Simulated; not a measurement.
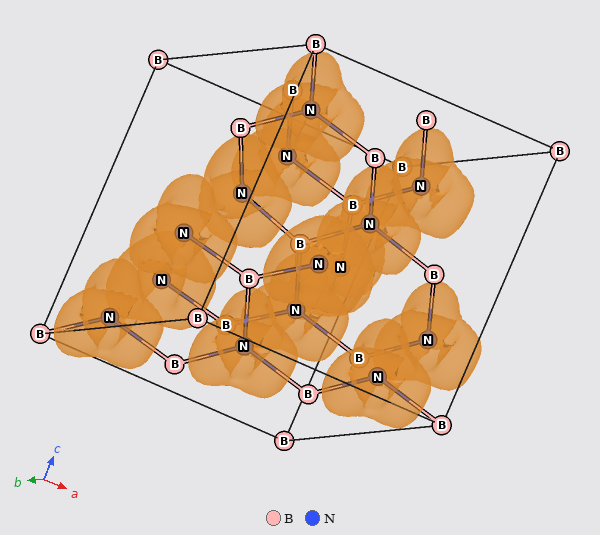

Figure 1: B11N12 (cell with a defect). Isosurface of the electron localisation function at 0.75 (orange), seen at an oblique angle. Only the valence region is drawn (cores and ρ < 0.01 e/Å³ removed). Sticks mark near contacts.

Computed without spin polarisation.

Level of theory: DFT PBEsol, scalar-relativistic, plane waves, PAW.

In a PAW calculation such maps are meaningful between the atoms, not at the nuclei.

Identify the bonds, lone pairs and shells in this picture.

Answer. The ELF exceeds this value in twelve regions on N in which the atom's valence shell and bonds are merged, counted in one cell of 23 atoms. Regions shared between cells count once.

Values along some short contacts:
B–N (1.39 Å): the ELF peaks at about 0.90 between the atoms. B–N (1.43 Å): the ELF peaks at about 0.90 between the atoms.

Does the calculation make it a metal, or give it a gap?

Answer. It is gapless in this calculation (a metal or semimetal).

Time and hardware: the PBEsol relaxation behind this (23 atoms in its input) took 1.7 min of wall time on 4 threads of Arm Neoverse V1, with a peak memory of 0.84 GiB. The host was shared, so the time is rough. The program was a development build.
